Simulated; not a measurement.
Bi2S2O: several calculations on one system

**1. Relaxation**

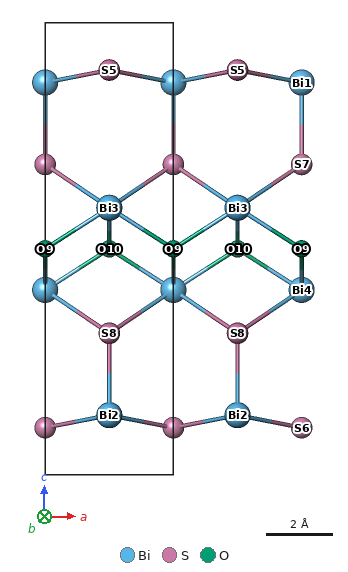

Crystalline Bi₂S₂O (set up in P4/nmm), before the relaxation. A ball-and-stick model of the cell of the calculation, repeated 2 × 1 × 1 with one cell outlined, seen along the b axis.

Case: volume × 0.97, shape and atoms relaxed.

Level of theory: DFT PBEsol, scalar-relativistic, plane waves, PAW.

Input
```yaml
crystal:
  lattice:
    - [3.8939180132, 0.0, 0.0]
    - [0.0, 3.8939180132, 0.0]
    - [0.0, 0.0, 13.7238617944]
  atoms:
    - { symbol: Bi, position: [0.0, 0.5, 0.8680008134] }
    - { symbol: Bi, position: [0.5, 0.0, 0.1319991866] }
    - { symbol: Bi, position: [0.5, 0.0, 0.5908781388] }
    - { symbol: Bi, position: [0.0, 0.5, 0.4091218612] }
    - { symbol: S, position: [0.5, 0.0, 0.8956684855] }
    - { symbol: S, position: [0.0, 0.5, 0.1043315145] }
    - { symbol: S, position: [0.0, 0.5, 0.6867295235] }
    - { symbol: S, position: [0.5, 0.0, 0.3132704765] }
    - { symbol: O, position: [0.0, 0.0, 0.5] }
    - { symbol: O, position: [0.5, 0.5, 0.5] }
basis:
  ecutwfc: 420
kpoints:
  mp_grid: { grid: [8, 8, 2] }
hamiltonian:
  xc: pbesol
scf:
  occupations: { method: gaussian, width: 0.02 }
output:
  forces: true
  stress: true
  eigenvalues: true
relax:
  adjacent_minimum: "off"
  f_tol: 0.01
  max_steps: 30
  cell: { stress_tol: 0.1, fix: [volume] }
```

Run as
```bash
dft run input.yaml --threads 2 --pin off --max-ram 5120MiB --backend cpu --events-out ev --progress --plain --runs-dir out
```

Question: Predict the outcome.

Answer: The energy falls by 1.6 meV per atom in 3 accepted moves (5 points after the start). Largest force component: 0.36 eV/Å at the start, 0.0097 eV/Å at the end. Pressure: 2.94 GPa at the start and 2.08 GPa at the end. The line search rejected the trial step at point 3 of the run, counted from 0. At 1 point the geometry stayed and the basis and grid were re-selected for the new cell (energy shift of less than 0.05 meV per atom at most each time). The largest moves relative to the cell, 0.032 Å, are those of Bi1 and Bi2. Bi1 goes along +c. By element the largest moves are Bi 0.032 Å, S 0.025 Å. O stays in place. The drawn cell changes at constant volume: a = b 3.894 → 3.912 Å (+0.5 %), c 13.724 → 13.601 Å (−0.9 %). Some distances before and after: Bi1–S6 3.243 → 3.208 Å, Bi3–O10 2.312 → 2.327 Å, Bi1–S7 2.488 → 2.499 Å, Bi3–S7 3.052 → 3.046 Å. Bond angles that change, for instance: S6–Bi2–S6 164.3° → 166.8°, Bi2–S6–Bi2 164.3° → 166.8°. The space group stays P4/nmm (No. 129).

History of the run:

| step | E − E(0), meV/atom | largest force component, eV/Å | pressure, GPa | note |
| --- | --- | --- | --- | --- |
| 0 | 0.00 | 0.3613 | 2.94 |  |
| 1 | -0.37 | 0.3506 | 1.55 |  |
| 2 | -1.58 | 0.0468 | 2.05 |  |
| 3 | -1.51 | 0.1191 | 2.17 | rejected |
| 4 | -1.63 | 0.0097 | 2.08 |  |
| 5 | -1.64 | 0.0097 | 2.08 | same geometry, new basis |

The end point in the same view:

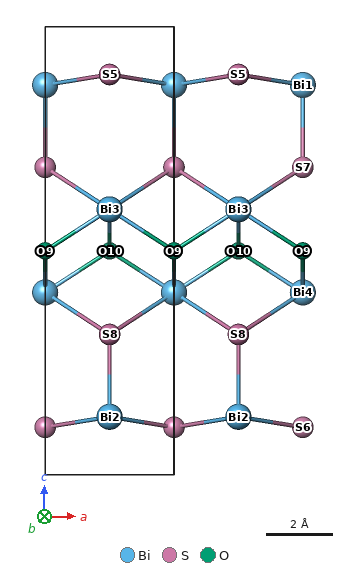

**2. Relaxation**

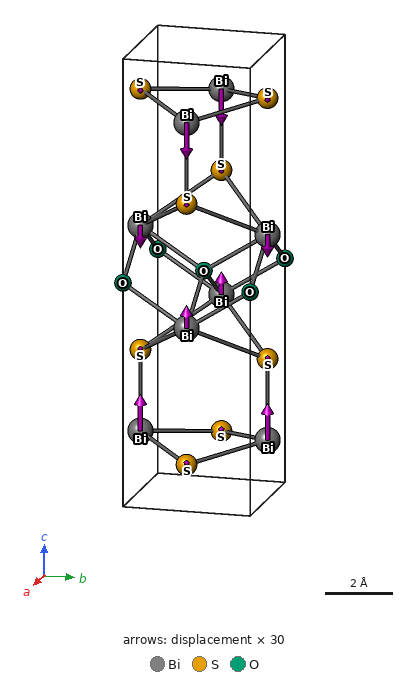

A relaxation of crystalline Bi2S2O (set up in P4/nmm). The starting structure is drawn; purple arrows show the displacements (the part carried along by the change of the cell is left out), 30 times their true length.

Style: ball-and-stick. Shown: the cell of the calculation, slightly off an axis.

Case: volume × 1.03, shape and atoms relaxed.

All numbers below come from DFT PBEsol, scalar-relativistic, plane waves, PAW.

The input:
```yaml
crystal:
  lattice:
    - [3.9726042235, 0.0, 0.0]
    - [0.0, 3.9726042235, 0.0]
    - [0.0, 0.0, 14.0011862452]
  atoms:
    - { symbol: Bi, position: [0.0, 0.5, 0.8680008134] }
    - { symbol: Bi, position: [0.5, 0.0, 0.1319991866] }
    - { symbol: Bi, position: [0.5, 0.0, 0.5908781388] }
    - { symbol: Bi, position: [0.0, 0.5, 0.4091218612] }
    - { symbol: S, position: [0.5, 0.0, 0.8956684855] }
    - { symbol: S, position: [0.0, 0.5, 0.1043315145] }
    - { symbol: S, position: [0.0, 0.5, 0.6867295235] }
    - { symbol: S, position: [0.5, 0.0, 0.3132704765] }
    - { symbol: O, position: [0.0, 0.0, 0.5] }
    - { symbol: O, position: [0.5, 0.5, 0.5] }
basis:
  ecutwfc: 420
kpoints:
  mp_grid: { grid: [8, 8, 2] }
hamiltonian:
  xc: pbesol
scf:
  occupations: { method: gaussian, width: 0.02 }
output:
  forces: true
  stress: true
  eigenvalues: true
relax:
  adjacent_minimum: "off"
  f_tol: 0.01
  max_steps: 30
  cell: { stress_tol: 0.1, fix: [volume] }
```

Run as
```bash
dft run input.yaml --threads 2 --pin off --max-ram 5120MiB --backend cpu --events-out ev --progress --plain --runs-dir out
```

### What did the optimiser do to the structure, and how much energy did it gain?

Over 4 accepted moves (5 points after the start) the energy falls by 15.2 meV per cell of the calculation. The largest force component goes from 0.31 to 0.0032 eV/Å. Pressure: −2.56 GPa at the start and −1.81 GPa at the end. At 1 point the geometry stayed and the basis and grid were re-selected for the new cell (energy shift of 0.3 meV per cell of the calculation at most each time). The largest moves relative to the cell, 0.039 Å, are those of Bi1 and Bi2. Bi2 goes along +c. Largest moves by element: Bi 0.039 Å, S 0.005 Å. O stays in place. The drawn cell changes at constant volume: a = b 3.973 → 3.956 Å (−0.4 %), c 14.001 → 14.122 Å (+0.9 %). Near-neighbour distances that change, for instance: Bi3–O10 2.359 → 2.344 Å, Bi1–S7 2.538 → 2.525 Å, Bi1–S5 2.836 → 2.829 Å. The space group stays P4/nmm (No. 129). Cost: 21 s on 2 threads of AMD EPYC 9R45 96-Core Processor (Zen 5) (shared host), peak memory 0.73 GiB.

Limits of the set-up: without a dispersion correction the spacing of layers or molecules that only dispersion holds together is unreliable.

**3. A change**

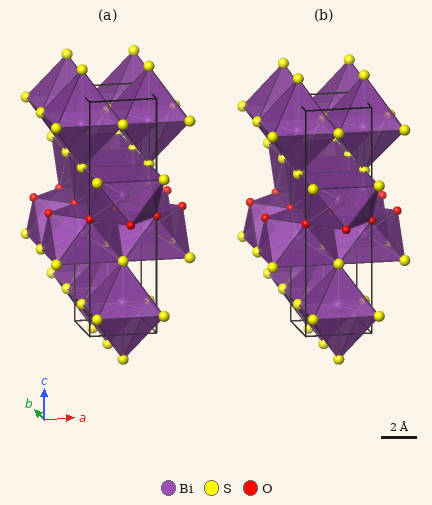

Left: solid Bi2S2O (set up in P4/nmm). Right: the same structure after one change, at the same scale. The picture is a polyhedral view of the cell of the calculation, repeated 1 × 2 × 1 with one cell outlined, seen slightly off an axis.

The calculation used an electronic-structure code, DFT PBEsol, scalar-relativistic, plane waves, PAW. (plane-wave cutoff 420 eV; k-point mesh 8 × 8 × 2; occupations gaussian; smearing width 0.02 eV; no spin polarisation)

Q: What distinguishes the right structure from the left one?

A: The volume is changed by −6.0 %. The cell's shape and the atoms are relaxed at that volume.

Q: What does the change do?

A: Cell: a = b 3.934 → 3.888 Å (−1.2 %), c 13.864 → 13.339 Å (−3.8 %). Volume −6.0 %. The largest moves relative to the cell, 0.058 Å, are those of Bi atoms. Largest moves by element: Bi 0.058 Å, S 0.054 Å. O stays in place. Among the bonded contacts that change: Bi–S 3.276 → 3.148 Å, Bi–S 3.083 → 3.009 Å, Bi–S 2.808 → 2.761 Å, Bi–S 2.513 → 2.483 Å. The space group stays P4/nmm (No. 129). It costs 17.3 meV per atom. Pressure: 0.0 GPa before, 4.6 GPa after.
